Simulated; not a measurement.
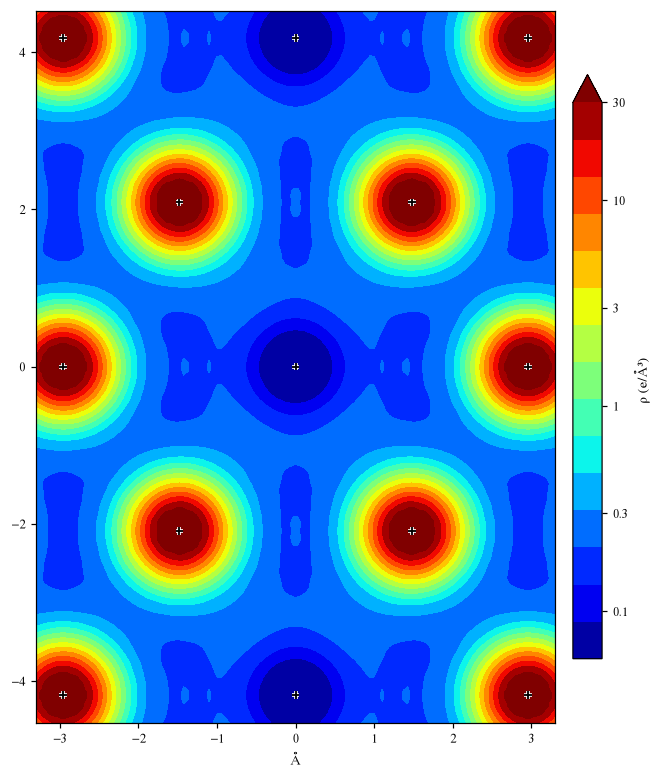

The valence charge density (pseudo) on a plane through atoms (crosses mark nuclei in the plane).

Theory: DFT PBE, scalar-relativistic, plane waves, PAW.

Candidates:
A. AlCu3, a = 5.91 Å, b = 5.91 Å, c = 5.91 Å, α = 90.00°, β = 90.00°, γ = 90.00°. Space group Fm-3m; a structure from a database of computed crystals, not necessarily the ambient phase; changed on purpose from its base cell (volume × 1.03); computed pressure about −4 GPa in this cell; computed without spin polarisation.
B. Os, a = 2.75 Å, b = 2.75 Å, c = 4.35 Å, α = 90.00°, β = 90.00°, γ = 120.00°. Space group P6₃/mmc; computed without spin polarisation.
C. TiO2, a = 3.80 Å, b = 3.80 Å, c = 9.70 Å, α = 90.00°, β = 90.00°, γ = 90.00°. Space group I4₁/amd; computed without spin polarisation.

Q: Which system is this?

A: Candidate A: AlCu3 on the (110) plane of the conventional cell, which holds Al and Cu. Al–Cu (2.56 Å): ρ is about 0.26 e/Å³ halfway. Cu–Cu (2.56 Å): ρ at the midpoint is about 0.26 e/Å³.

Run times: 3 timed runs behind this (inputs of 2 to 6 atoms) took 18 to 37 s of wall time each, on 1 to 2 threads of Intel Xeon 6975P-C (Granite Rapids) or Intel Xeon Platinum 8259CL (Skylake/Cascade Lake), where recorded. Some hosts were shared, and the program was a development build.
